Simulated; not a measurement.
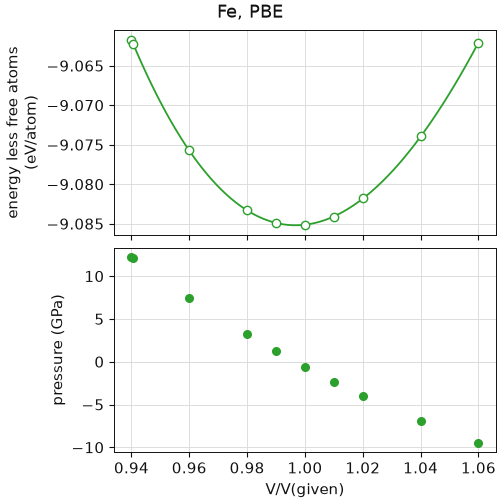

The plot gives the computed energy less free atoms and pressure against V/V(given) for Fe, space group Fmmm (No. 69).

Cell as given: a = 2.763 Å, b = 2.471 Å, c = 2.453 Å, α = 68.26°, β = 56.19°, γ = 55.55°; 1 atom.

Calculation: periodic Kohn-Sham DFT of a crystal at fixed atoms, scaled to the stated factor times the given cell; pressure positive in compression, energy less spherical unpolarised free atoms. Level: PBE, collinear spin. The state reached is ferromagnetic.

| setting | value |
| --- | --- |
| method | all-electron LAPW |
| relativity | scalar |
| k mesh | 16×16×16 |
| occupations | Fermi–Dirac |
| smearing width | 0.05 eV |
| basis error target | 0.5 (meV/atom) |
| nucleus | Gaussian |

V(given) is 11.44 Å³/atom.

Question: What equilibrium volume and bulk modulus follow from the curve?

Answer: A third-order Birch–Murnaghan fit gives V0 = 11.40 Å³/atom, B0 = 182 GPa and B′ = 4.8.

Question: Read off the course of the pressure.

Answer: It falls from 12.2 GPa at V/V(given) 0.9400 to −9.5 GPa at 1.0600, and changes sign near 0.997.

Limits of the calculation: the moment on Fe can depend on the start; the atomic fractions, and in a volume scan the shape, are frozen while scaling, which makes layered, chain and framework solids too stiff.

Cost: 10 timed runs behind this needed 2.2 to 2.4 min of wall time each (median 2.2 min), on one thread of Arm Neoverse V1. Launch command: `dft run input.yaml --threads 1 --pin off --max-ram 3072MiB --backend cpu --events-out ev --progress --plain --runs-dir out`. The hosts were shared with other jobs. The program was a development build.
